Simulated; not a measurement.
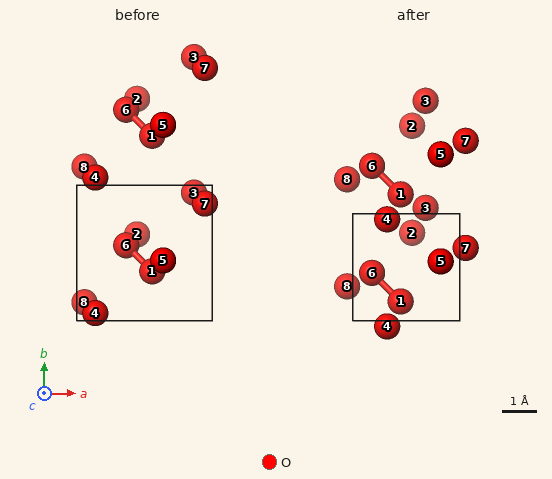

The structure of crystalline O (built on the database_92 type) (coarse preliminary run) before (left) and after (right) a relaxation, at one scale.

A ball-and-stick model of the cell of the calculation, repeated 1 × 2 × 1 with one cell outlined, seen along the c axis.

Case: structure listed in a database for this formula (P4_12_12, No. 92).

Method: DFT PBEsol, scalar-relativistic, plane waves, PAW. Settings: plane-wave cutoff 420 eV; k-point mesh 4 × 4 × 2; occupations gaussian; smearing width 0.1 eV; no spin polarisation; cell and atoms relaxed; force threshold 0.04 eV/Å; at most 70 steps.

Summarise the run.

The energy falls by 1.260 eV per cell of the calculation in 13 accepted moves (20 points after the start). The largest force component goes from 0.58 to 0.006 eV/Å. The pressure goes from −3.79 to −0.13 GPa. The line search rejected the trial steps at points 2, 8, 13, 14, 18 of the run, counted from 0. At 2 points the geometry stayed and the basis and grid were re-selected for the new cell (energy shift of 44.2 meV per cell of the calculation at most each time). The largest moves relative to the cell, 0.72 Å, are those of 8 atoms (O1, O2, O3, O4 and others). O7 goes roughly along [1 −2 0]. The drawn cell changes as follows: a = b 4.044 → 3.194 Å (−21.0 %), c 8.783 → 9.189 Å (+4.6 %); the volume changes by −34.8 %. Some distances before and after: O1–O6 1.223 → 1.212 Å. The space group stays P4_12_12 (No. 92). The run took about 29 core-seconds on a shared host.

Limits of the set-up: the k-point mesh may be coarse for a cell with partly filled bands.
